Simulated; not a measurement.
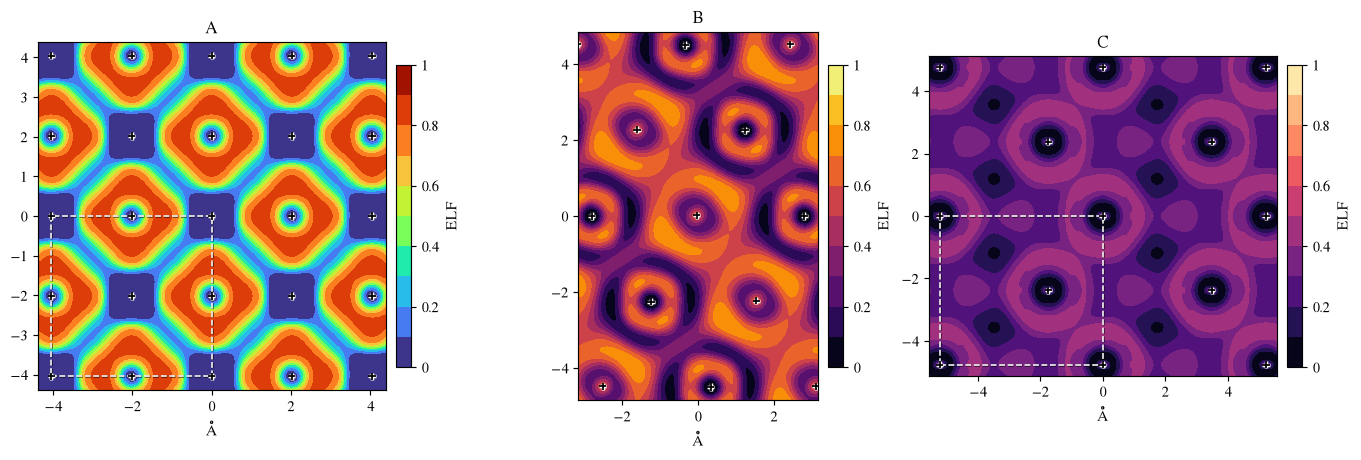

The ELF of 3 systems, each on a plane through atoms (crosses mark nuclei in the plane).

Theory: Kohn-Sham DFT of a periodic cell, HSE06, built-in PAW.

System 1: AlN, the (010) plane of the conventional cell. Space group Fm-3m; a structure from a database of computed crystals, not necessarily the ambient phase; computed pressure about −2 GPa in this cell.

System 2: TiSi, the (111) plane of the conventional cell. Space group Amm2; a structure from a database of computed crystals, not necessarily the ambient phase; computed pressure about 7 GPa in this cell.

System 3: Ge, the (100) plane of the conventional cell. Space group Cmcm; a structure from a database of computed crystals, not necessarily the ambient phase.

```
Ge
1.0
     2.99582    0.00000    0.00000
     0.00000    5.22375    0.00000
     0.00000    0.00000    4.75891
Ge
4
Direct
  0.00000 0.66655 0.75000
  0.50000 0.16655 0.75000
  0.00000 0.33345 0.25000
  0.50000 0.83345 0.25000
```

Match each panel to its system.

Panel A is system 1, AlN: the plane holds Al and N. Al–N (2.02 Å): the ELF peaks at about 0.85 in the valence shell of N, 0.8 Å from its nucleus, and is about 0.80 at the midpoint. Panel B is system 2, TiSi: the plane holds Ti and Si. Ti–Si (2.57 Å): the ELF peaks at about 0.75 in the valence shell of Si, 0.9 Å from its nucleus, and is about 0.40 at the midpoint. Panel C is system 3, Ge: the plane holds Ge. Ge–Ge (2.95 Å): the ELF is about 0.40 at the midpoint.

Timing: 3 timed runs behind this (HSE06 single point; inputs of 2 atoms) needed 7.1 to 21 s of wall time each, on one NVIDIA H100 GPU, with 2 threads of AMD EPYC 7R13 (Zen 3). The hosts were shared with other jobs. The program was a development build.
